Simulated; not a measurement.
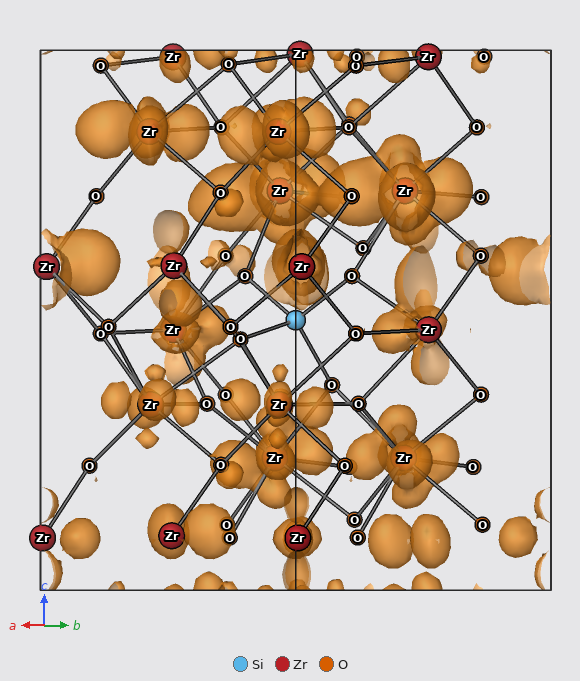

Figure. Si on a zirconium site in ZrO2 (48-site supercell, charge −1 at the neutral defect's positions). Spin density (up less down): orange surfaces at +0.006, none at −0.006 e/Å³, in the supercell (defect at the centre) seen along [110].

Host space group Pnma; k mesh 2×2×1, Gaussian smearing of 0.05 eV; spin-polarised; the charge is compensated by a uniform background, with no correction for the cell's size. The host cell comes from a database of computed structures, not from a measurement. Periodic copies of the defect are only 6.9 Å apart, so its states may overlap. The defect started at one place with small seeded moments; other sites and spin states weren't tried.

The calculation used DFT PBE, scalar-relativistic, plane waves, PAW.

In a PAW calculation such maps are meaningful between the atoms, not at the nuclei.

**What does the spin density show?**

The supercell carries 0.8 μB, not a whole number, so levels are partly filled under the smearing.
- The unpaired spin is spread over twelve of the cell's 15 Zr atoms, so it isn't localised in this cell: under 10 % lies on the five atoms within 1.8 Å of the site, out of 48.
- Shares are sums over atomic cells sized by the Bader volumes.
- The cell has no gap at its Fermi level, so the moment rests on partly filled levels; PBE's spreading of carriers and the small cell can cause this, and an isolated defect may keep a whole moment.
- Semilocal functionals often fail to trap an extra electron as a polaron in such oxides.

Timing: 3 timed runs behind this (inputs of 48 atoms) took 19 s to 11 min of wall time each, on 4 threads of Arm Neoverse V1. Launch command: `dft run input.yaml --threads 4 --pin off --max-ram 10240MiB --backend cpu --events-out ev --progress --plain --runs-dir out`. The machines were shared with other jobs. The program was a development build.
